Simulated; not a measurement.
**PtTe$_{2}$: 7 runs along one coordinate**

System: PtTe$_{2}$ (3 atoms in the cell).
Method: DFT PBEsol, scalar-relativistic, plane waves, PAW, no spin polarisation.

The 7 runs differ only in the geometry, by a shift of atoms along one path in a fixed cell. The shift s is measured from run 4: Te1 moves along the Cartesian direction (0.00, 0.00, 1.00), and Te2 with it in fixed proportion. The structure derives from an entry of the Crystallography Open Database.

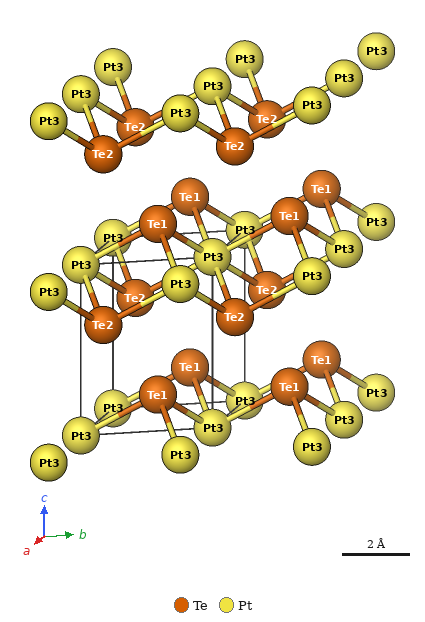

Figure 1. The structure of run 4 (ball-and-stick view of the cell of the calculation, repeated 2 × 2 × 2, seen slightly off an axis; atoms are numbered from 1 in the order of the input).

**Input of run 4**
```yaml
crystal:
  lattice:
    - [4.149651973, 0.0, 0.0]
    - [-2.0748259865, 3.5937040255, 0.0]
    - [0.0, 0.0, 5.2709044238]
  atoms:
    - { symbol: Te, position: [0.3333333333, 0.6666666667, 0.262027149] }
    - { symbol: Te, position: [0.6666666667, 0.3333333333, 0.737972851] }
    - { symbol: Pt, position: [0.0, 0.0, 0.0] }
basis:
  ecutwfc: 420
kpoints:
  mp_grid: { grid: [12, 12, 8] }
hamiltonian:
  xc: pbesol
scf:
  occupations: { method: gaussian, width: 0.15 }
output:
  forces: true
  stress: true
  eigenvalues: true
```

Command:
```bash
dft run input.yaml --threads 1 --pin off --max-ram 2048MiB --backend cpu --events-out ev --progress --plain --runs-dir out
```

Lattice vectors (Å) and fractional positions of run 4:
```
   4.149652    0.000000    0.000000
  -2.074826    3.593704    0.000000
   0.000000    0.000000    5.270904
Te  0.333333  0.666667  0.262027
Te  0.666667  0.333333  0.737973
Pt  0.000000  0.000000  0.000000
```

Run 2 differs from it as follows:
```diff
-    - { symbol: Te, position: [0.3333333333, 0.6666666667, 0.262027149] }
-    - { symbol: Te, position: [0.6666666667, 0.3333333333, 0.737972851] }
+    - { symbol: Te, position: [0.3333333333, 0.6666666667, 0.2201190149] }
+    - { symbol: Te, position: [0.6666666667, 0.3333333333, 0.7798809851] }
```

**Results, with one run withheld**

| run | shift s of Te1 (Å) | free energy per atom, from the lowest run given (meV) | pressure (GPa) | force along the path (eV/Å) |
| --- | --- | --- | --- | --- |
| 1 | −0.3314 | 231.58 | 8.79 | 5.440 |
| 2 | −0.2209 | ? | ? | ? |
| 3 | −0.1105 | 0.00 | −2.95 | 0.800 |
| 4 | 0.0000 | 9.92 | −6.92 | −1.246 |
| 5 | 0.1105 | 85.13 | −9.41 | −2.769 |
| 6 | 0.2209 | 210.79 | −10.33 | −4.069 |
| 7 | 0.3314 | 388.76 | −9.44 | −5.666 |

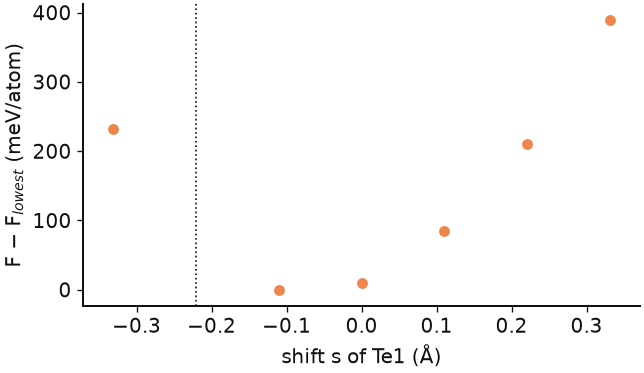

Figure 2. Free energy per atom of the runs given; the dotted line marks run 2.

What should run 2 give?

A cubic polynomial in the coordinate, fitted to the 6 runs given, misses them by at most 2.52 meV per atom. With x = s − 0.0368, it reads F = 26.821 + 583.72 x + 2585.8 x² − 1380.4 x³ (meV per atom). At run 2 it gives 71.74 meV per atom, and the run itself gives 72.49. The slope of the fit gives a force −dF/ds of 3.072 eV/Å along the path (summed over the atoms that move), and the printed forces give 3.195 eV/Å. The fit has its minimum at s = −0.0674 Å.

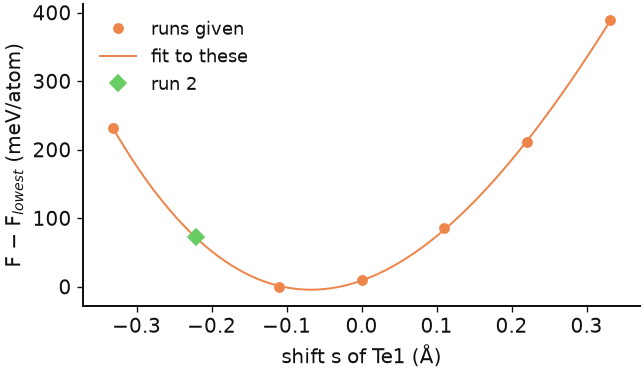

Figure 3. The fit and the withheld run.

**Output, shortened to warnings, some set-up lines, iterations and results (run 2)**
```
Basis set: ecut = 420 eV, 1535 PW (Γ), exchange–correlation on 60×60×72 points (8 copies of the dense FFT grid, shifted against one another)
Symmetry: 12 space group operations
k-points: 131 of 1152
Initial density: superposition of atomic densities (neutral atoms: chi_scale 0, normalization atom), corrected by the library's trained network
[...]
SCF iter   1: F=—  HF=-26187.760342 eV  |F-HF|=—  |Δ(HF+E_count)|=         —  Δρ=3.63e-3  dr2=1.09e-2  ethr=1.77e-3  ⟨swp⟩=6.3  Hψ=16960  notcnv=0
SCF iter   2: F=—  HF=-26187.760793 eV  |F-HF|=—  |Δ(HF+E_count)|=   4.51e-4  Δρ=2.86e-3  dr2=8.94e-3  ethr=2.19e-5  ⟨swp⟩=2.0  Hψ=8219  notcnv=0  defer=2
SCF iter   3: F=—  HF=-26187.757327 eV  |F-HF|=—  |Δ(HF+E_count)|=   3.47e-3  Δρ=4.18e-4  dr2=1.85e-4  ethr=1.79e-5  ⟨swp⟩=2.0  Hψ=6639  notcnv=0  defer=2
SCF iter   4: F=—  HF=-26187.757311 eV  |F-HF|=—  |Δ(HF+E_count)|=   1.54e-5  Δρ=9.98e-5  dr2=8.71e-6  ethr=3.69e-7  ⟨swp⟩=2.0  Hψ=6654  notcnv=0  defer=2
SCF iter   5: F=—  HF=-26187.757301 eV  |F-HF|=—  |Δ(HF+E_count)|=   9.75e-6  Δρ=1.93e-5  dr2=3.50e-7  ethr=1.74e-8  ⟨swp⟩=2.7  Hψ=6477  notcnv=0  defer=2
SCF iter   6: F=-26187.757302 eV  HF=-26187.757302 eV  |F-HF|=1.95e-9  |Δ(HF+E_count)|=   2.93e-7  Δρ=3.31e-6  dr2=8.79e-9  ethr=2.00e-10  ⟨swp⟩=8.0  Hψ=17527  notcnv=0
SCF 1 converged in 6 iterations: F = -26187.757302 eV  dr2 = 8.79e-9
SCF converged after 6 iterations
Free energy (F): -26187.757302 eV
Harris-Foulkes:  -26187.757302 eV  (|F-HF|=1.95e-9)
Internal energy: -26187.744061 eV  (E = F + TS)
E sigma→0 (E₀):  -26187.750682 eV
Entropy (-TS):   -0.013240 eV (-4.413 meV/atom)
Fermi energy:    12.629026 eV
--- Per-component energies (eV) ---
  E_band       = -767.102052
  E_kinetic    = 1003.370175
  E_local      = -5103.005300  (includes V_loc(G=0)·N_el)
  E_nonlocal   = -413.386567
  E_hartree    = 2655.847523
  E_xc         = -508.869475
  E_vxc        = -513.116965  (∫ρ·V_xc dr)
  E_paw        = -18486.432654  (= ΣΔE_a)
  E_vpaw       = -1052.663418  (= ΣTr[D̂ρ^β])
  E_aug_tail   = -0.000168  (compensation charges beyond the density's cutoff)
  E_ewald      = -5336.304207
  E_core_change = 1.036612  (= ΣΔE_core)
  E_smearing   = -0.013240  (= −TS)
  E_closure    = 0.000000  (closes the sum)
  Σ components = -26187.757302   (vs F -26187.757302, Δ=0.00e0)
--- Forces (eV/Å), atoms counted from 1 ---
  atom   1  Te     0.00000000     0.00000000     1.59768856
  atom   2  Te    -0.00000000    -0.00000000    -1.59768856
  atom   3  Pt     0.00000000     0.00000000     0.00000000
  max |Σ_I F_I| component: 2.31e-18 eV/Å
--- Stress (GPa, compression-positive) ---
        1.254707      -0.000000      -0.000000
       -0.000000       1.254707       0.000000
       -0.000000       0.000000       4.702463
  P = ⅓ Tr σ = 2.4040 GPa (24.040 kbar)
```

Notes: Spin–orbit coupling is left out, which matters for Pt.

Cost: 7 timed runs behind this (PBEsol single point; inputs of 3 atoms) needed 12 to 15 s of wall time each (median 12 s), on one thread of Arm Neoverse V2. The hosts were shared, and the program was a development build.
